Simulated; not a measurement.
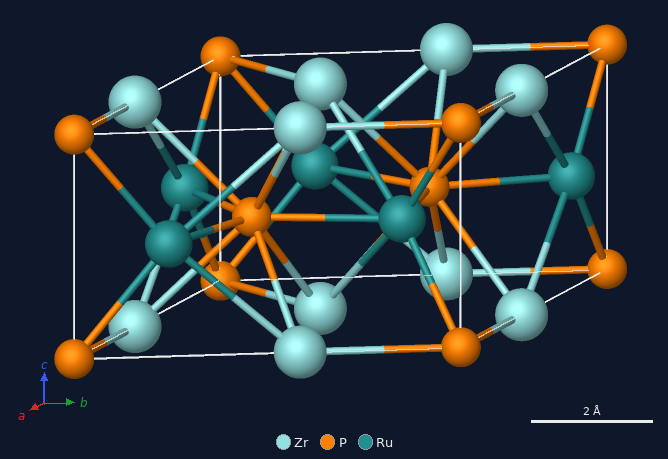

The image is a ball-and-stick drawing of a crystal, viewed slightly off an axis. The frame is the conventional unit cell; atoms at its boundary are shown with their periodic copies.

ZrPRu, space group P-62m (No. 189), a = 6.474 Å, b = 6.474 Å, c = 3.810 Å, α = 90.00°, β = 90.00°, γ = 120.00°. The initial geometry was a structure listed in the Materials Project. Earlier steps of the study may have refined or changed the cell and positions. It went into a calculation with the program.

This one geometry was computed with an electronic-structure code (DFT, plane waves, PAW) at four levels of theory: PBE, PBE with spin-orbit coupling, r2SCAN and LDA.

**Which level gives the highest pressure at this volume, and what does that say about its equilibrium volume?**

Highest: PBE (0.0 GPa) and PBE with spin-orbit coupling (0.0 GPa), which points to the largest equilibrium volume. Lowest, with the smallest volume: LDA (-10.2 GPa). Levels within 0.5 GPa of each other can't be told apart.

**How does the band gap change with the level of theory?**

All levels give a metal.

**Collect the results in a table.**

| level | cutoff (eV) | k-mesh of the run's cell | gap (eV) | pressure (GPa) |
| --- | --- | --- | --- | --- |
| PBE | 420 | 6×6×10 | metal | 0.0 |
| PBE with spin-orbit coupling | 420 | 6×6×10 | metal | 0.0 |
| r2SCAN | 500 | 6×6×10 | metal | -2.0 |
| LDA | 420 | 6×6×10 | metal | -10.2 |

Gaps are taken on the k-mesh, the band path or extra points of each run.

Wall-clock times with 9 atoms in the input: LDA single point, 2.7 min; PBE single point, 2.9 min; r2SCAN single point, 4.4 min; PBE single point with spin-orbit coupling, 7.4 min. They ran on 2 threads of Arm Neoverse V1. Launch command: `dft run input.yaml --threads 2 --pin off --max-ram 5120MiB --backend cpu --events-out ev --progress --plain --runs-dir out`. The times give a sense of scale, and aren't a controlled comparison. The hosts were shared, and the program was a development build.
